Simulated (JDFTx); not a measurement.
**GaP: 7 runs along one coordinate**

System: GaP (P6₃mc, 4 atoms in the cell).
Method: Kohn-Sham DFT of a periodic cell, PBEsol, PseudoDojo-SR-PBEsol-0.4.1-standard, no spin polarisation (JDFTx 1.7.0 (patched build)).

The 7 runs differ only in the geometry, by an even scaling of the cell at fixed fractional positions. The structure derives from a Materials Project entry.

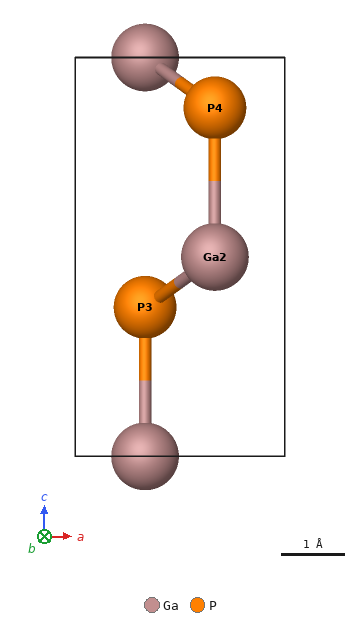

Figure 1. The structure of run 4 (ball-and-stick view of the cell of the calculation, along the b axis; atoms are numbered from 1 in the order of the input). An atom can appear more than once, as a periodic image.

## Input of run 4
```
lattice \
    7.2597965397    -3.6298982698     0.0000000000 \
    0.0000000000     6.2871682298     0.0000000000 \
    0.0000000000     0.0000000000    11.9675084254
coords-type Lattice
ion Ga     0.3333333333     0.6666666667     0.0000544900 1
ion Ga     0.6666666667     0.3333333333     0.5000544900 1
ion P      0.3333333333     0.6666666667     0.3739455100 1
ion P      0.6666666667     0.3333333333     0.8739455100 1

ion-species pseudo/Ga.upf
ion-species pseudo/P.upf
elec-cutoff 40 320
elec-ex-corr gga-PBEsol
kpoint-folding 8 8 4
elec-smearing Fermi 0.0018374661
elec-n-bands 25
electronic-SCF nIterations 100 energyDiffThreshold 1e-09
electronic-minimize nIterations 30 energyDiffThreshold 1e-7
forces-output-coords Cartesian

dump-name run.$VAR
dump End Ecomponents EigStats BandEigs Kpoints Forces Stress
```

Command:
```bash
jdftx -c 1 -i GaP.in -o GaP.out
```

Run 3 differs from it as follows:
```diff
-    7.2597965397    -3.6298982698     0.0000000000 \
-    0.0000000000     6.2871682298     0.0000000000 \
-    0.0000000000     0.0000000000    11.9675084254
+    7.2110716049    -3.6055358024     0.0000000000 \
+    0.0000000000     6.2449711983     0.0000000000 \
+    0.0000000000     0.0000000000    11.8871871568
```

## Results, with one run withheld

| run | volume per atom (Å³) | free energy per atom, from the lowest run given (meV) | pressure (GPa) | gap on the mesh (eV) |
| --- | --- | --- | --- | --- |
| 1 | 19.022 | 17.06 | 5.30 | 1.32 |
| 2 | 19.427 | 6.37 | 3.13 | 1.35 |
| 3 | 19.831 | ? | ? | ? |
| 4 | 20.236 | 0.00 | −0.54 | 1.27 |
| 5 | 20.641 | 3.29 | −2.10 | 1.22 |
| 6 | 21.046 | 10.30 | −3.49 | 1.17 |
| 7 | 21.450 | 20.64 | −4.73 | 1.13 |

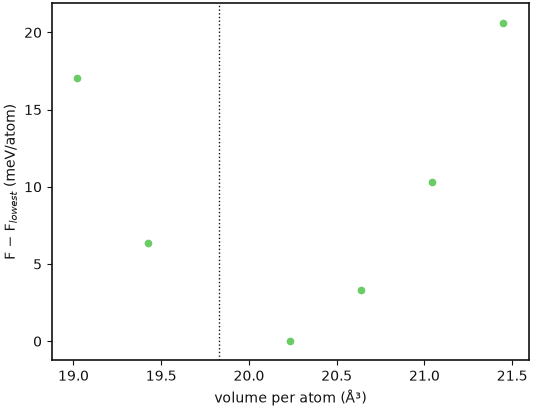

Figure 2. Free energy per atom of the runs given; the dotted line marks run 3.

Fit the runs given and predict run 3.

A cubic polynomial in V^(−2/3) (the Birch–Murnaghan form), fitted to the 6 runs given, misses them by under 0.01 meV per atom. With x = V^(−2/3) − 0.13450 Å⁻², it reads F = 0.13367 − 926.45 x + 6.4996e+05 x² + 1.0552e+06 x³ (meV per atom). At run 3 it gives 0.87 meV per atom, and the run itself gives 0.86. The slope of the fit gives a pressure −dF/dV of 1.23 GPa there, and the run prints 1.20 GPa. The fit has its minimum at 20.113 Å³ per atom, where V d²F/dV² gives 84.4 GPa. Cell shape and fractional positions are held, so this is the stiffness under even scaling; the relaxed bulk modulus wasn't computed. The gap on the mesh lies between 1.13 eV (run 7) and 1.35 eV (run 2); run 3 has 1.32 eV. These are gaps of this functional on this mesh, which can miss the band edges; they aren't the measured gap.

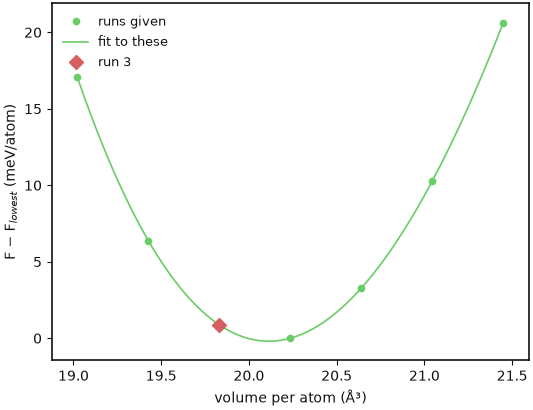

Figure 3. The fit and the withheld run.

## Some lines of the output (run 3)
```
[...]
unit cell volume = 535.315
     Etot =     -147.5895921388610077
        F =     -147.5895921408332470
	HOMO-LUMO gap: +0.048580
	Optical gap  : +0.048580 at state 0 ( [ +0.000000 +0.000000 +0.000000 ] spin 0 )
```

Cost: 7 timed runs behind this (PBEsol equation of state; inputs of 4 atoms) took 4.7 to 5.6 min of wall time each (median 5.4 min), on one thread of Arm Neoverse V1. The hosts were shared with other jobs.
